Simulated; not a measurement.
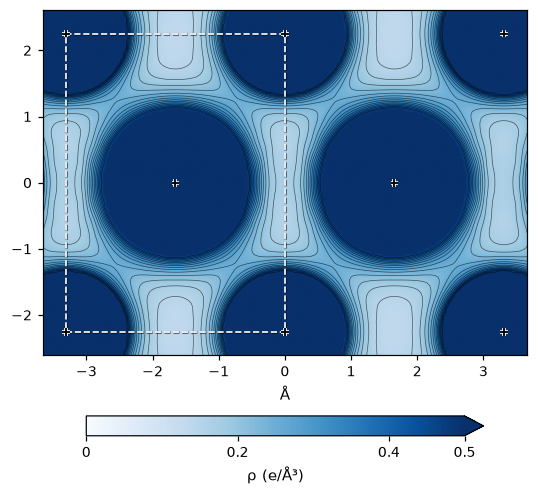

The valence charge density (pseudo) on a plane through atoms (crosses mark nuclei in the plane).

The calculation used an electronic-structure code, DFT r2SCAN, scalar-relativistic, plane waves, PAW.

Candidates:
A. MnAu, a = 3.19 Å, b = 3.19 Å, c = 3.31 Å, α = 90.00°, β = 90.00°, γ = 90.00°. Space group P4/mmm; a cell that goes back to a database of computed crystals (as listed there, or changed since), not necessarily the ambient phase; computed pressure about −24 GPa in this cell; computed without spin polarisation.
B. CsPbCl₃, a = 5.68 Å, b = 5.68 Å, c = 5.68 Å, α = 90.00°, β = 90.00°, γ = 90.00°. Space group Pm-3m; a cell that goes back to a database of computed crystals (as listed there, or changed since), not necessarily the ambient phase.

Which candidate gave the map?

Answer. Candidate A: MnAu on the (11̄0) plane of the conventional cell, which holds Mn and Au. Mn–Au (2.80 Å): ρ is about 0.27 e/Å³ halfway.

Wall time of the runs: r2SCAN single point (2 atoms), 36 s; r2SCAN cell relaxation (5 atoms), 57 s. They ran on one thread of Arm Neoverse V1. This isn't a like-for-like benchmark. The hosts were shared, so the times are rough. The program was a development build.
